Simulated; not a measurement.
System: HfO$_{2}$, space group Pca2_1 (No. 29), 12 atoms in the cell, relaxed with r2SCAN; unstrained, a = 5.25 Å, b = 5.03 Å, c = 5.06 Å, α = 90.00°, β = 90.00°, γ = 90.00°. The cell is strained biaxially in the xy plane; the length along z and the atoms are relaxed again with r2SCAN. Points keep the names and reduced coordinates of the unstrained primitive cell. r2SCAN, built-in PAW set, no spin polarisation, no spin-orbit coupling, 6×6×6 k mesh, 500 eV cutoff, fixed occupations.

At 0 % the lowest conduction levels at the points plotted lie 5.06 eV (Y) and 5.46 eV (Γ) above the valence top at Γ.

### How does each level move from −3 % to +3 %?

Y rises by 0.22 eV and Γ goes from 5.31 through a maximum of 5.48 eV near +2 % to 5.43 eV. A straight line through the points has a slope of +28 at Y (meV for each 1 % of strain). The points bend away from straight lines by up to 0.04 eV, so these are means over the range. No slope is given for Γ, where the curve bends too much. The lowest is the one at Y, over the whole range.

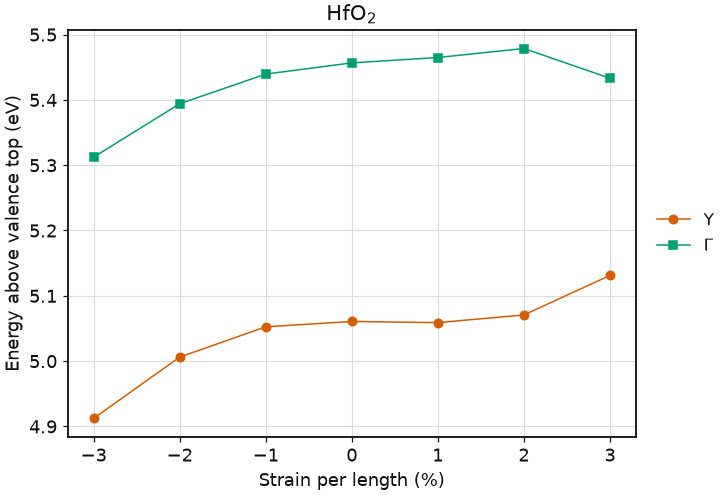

Lowest conduction level at each named k point, counted from the valence-band top at Γ. The names follow the standardised cell of this lattice; in reduced coordinates of the cell that was run, Y is (0, 0.5, 0).

```
strain  Y (eV)  Γ (eV)
  −3 %    4.91    5.31
  −2 %    5.01    5.39
  −1 %    5.05    5.44
   0 %    5.06    5.46
  +1 %    5.06    5.46
  +2 %    5.07    5.48
  +3 %    5.13    5.43
```

The smallest gap over all k points computed is 4.91, 4.95, 4.96, 4.94, 4.94, 4.95 and 5.00 eV in turn; it lies up to 0.13 eV under the lowest value plotted. Spin-orbit coupling is left out, which matters for Hf. The PAW data sets were made with another functional. LDA, GGA and most meta-GGA functionals understate gaps. The usual form of HfO2 is monoclinic. T and Z are left out: the lowest level there has a kink along the series, as when two levels cross.

Time and hardware: 7 timed runs behind this (r2SCAN single point; inputs of 12 atoms) took 4.1 to 19 s of wall time each (median 5.4 s), on one NVIDIA H100 GPU, with 2 threads of AMD EPYC 7R13 (Zen 3). The hosts were shared, and the program was a development build.
